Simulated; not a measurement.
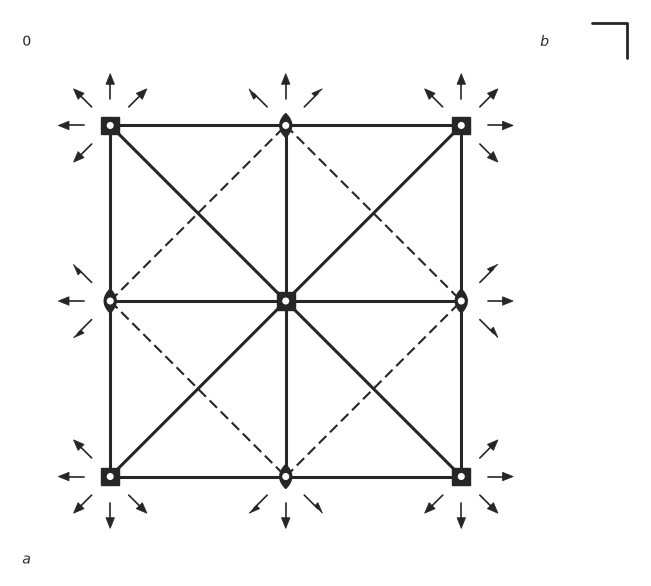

Symmetry elements of a space group, projected down c, computed from the operations of a computed or model structure of composition TiRh.

Symbols follow the International Tables: origin at the upper left, the third axis towards the viewer; heavy, dashed, dotted, dash-dotted and dash-dot-dot lines are mirror, in-plane glide, out-of-plane glide, diagonal (n; with arrows d) and double (e) glide planes seen edge on; arrows at the rim are 2 (full head) and 2₁ (half head) axes in the plane; the corner sign is a plane parallel to the page; fractions are heights. Handed screw axes carry their printed symbol instead of tails.

Q: Which space group is it?

A: No. 123, P4/mmm; primitive tetragonal, point group 4/mmm, 16 general positions a cell.

Q: List the elements shown.

A: 4 axes along c at (0, 0), (1/2, 1/2); 2 axes along c at (0, 1/2), (1/2, 0); inversion centres at (0, 0), (0, 1/2), (1/2, 0), (1/2, 1/2); mirror planes holding c and [1 1 0] or [−1 1 0]; in-plane glide planes holding c and [1 1 0] or [−1 1 0]; mirror planes normal to a, at x = 0, 1/2; mirror planes normal to b, at y = 0, 1/2; a mirror plane normal to c at height 0; 2 axes along [1 1 0] at height 0; 2 axes along [−1 1 0] at height 0; 2 axes along a at height 0; 2 axes along b at height 0; 2₁ axes along [1 1 0] at height 0; 2₁ axes along [−1 1 0] at height 0. Heights repeat every half period; positions are (a, b) fractions, modulo 1.

Q: Write the general positions (in any order).

A: x, y, z
−x, −y, −z
−y, x, z
y, −x, −z
−x, −y, z
x, y, −z
y, −x, z
−y, x, −z
x, −y, −z
−x, y, z
−y, −x, −z
y, x, z
−x, y, −z
x, −y, z
y, x, −z
−y, −x, z

Run time: the PBE fixed-volume relaxation behind this (2 atoms in its input) took 19 s on one thread of Intel Xeon Platinum 8488C (Sapphire Rapids). Launch command: `dft run input.yaml --threads 1 --pin off --max-ram 2560MiB --backend cpu --events-out ev --progress --plain --runs-dir out`. The host was shared with other jobs. The program was a development build.
